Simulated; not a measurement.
Consider Bi2Se3.

```
Bi Se
1.0
     4.18732    0.00000    0.00000
    -2.09366    3.62632    0.00000
     0.00000    0.00000   31.30142
Bi Se
6 9
Direct
  0.33333 0.66667 0.06226
  0.00000 0.00000 0.39560
  0.66667 0.33333 0.72893
  0.33333 0.66667 0.27107
  0.00000 0.00000 0.60440
  0.66667 0.33333 0.93774
  0.00000 0.00000 0.00000
  0.66667 0.33333 0.33333
  0.33333 0.66667 0.66667
  0.00000 0.00000 0.22103
  0.66667 0.33333 0.55436
  0.33333 0.66667 0.88769
  0.66667 0.33333 0.11231
  0.33333 0.66667 0.44564
  0.00000 0.00000 0.77897
```

Space group R-3m; a structure taken from a database or generated by program, which may or may not match a known phase.

Theory: DFT PBE, scalar-relativistic, plane waves, PAW.

What will maps of the valence pseudo-density and electron localisation function show?

Answer. Bi–Se (2.88 Å): ρ at the midpoint is about 0.32 e/Å³; the ELF is about 0.45 at the midpoint and 0.35 at its lowest between the atoms.
Bi–Se (3.11 Å): ρ at the midpoint is about 0.21 e/Å³; the ELF is about 0.30 at the midpoint.

Does the calculation make it a metal, or give it a gap?

Answer. It is gapped, with a Kohn–Sham gap of 0.69 eV on the k-point mesh (the band edges may lie off the mesh, which would make the gap smaller).

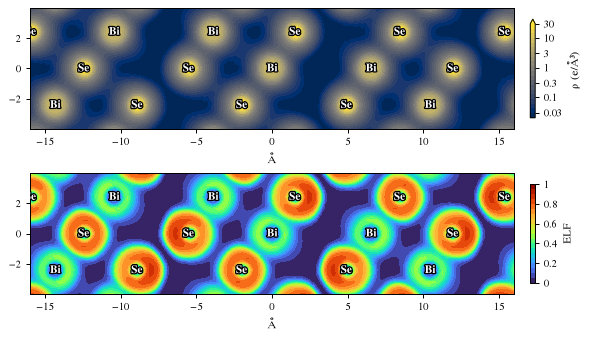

Computed valence pseudo-density and electron localisation function on the (110) plane of the conventional cell, in this order. 

The density is the valence pseudo-density of a PAW calculation; it isn't the true density close to the nuclei.

Timing: the PBE cell relaxation behind this (5 atoms in its input) needed 55 s (wall time) on one thread of Intel Xeon Platinum 8488C (Sapphire Rapids), with a peak memory of 0.56 GiB. Launch command: `dft run input.yaml --threads 1 --pin off --max-ram 2560MiB --backend cpu --events-out ev --progress --plain --runs-dir out`. The host was shared, and the program was a development build.
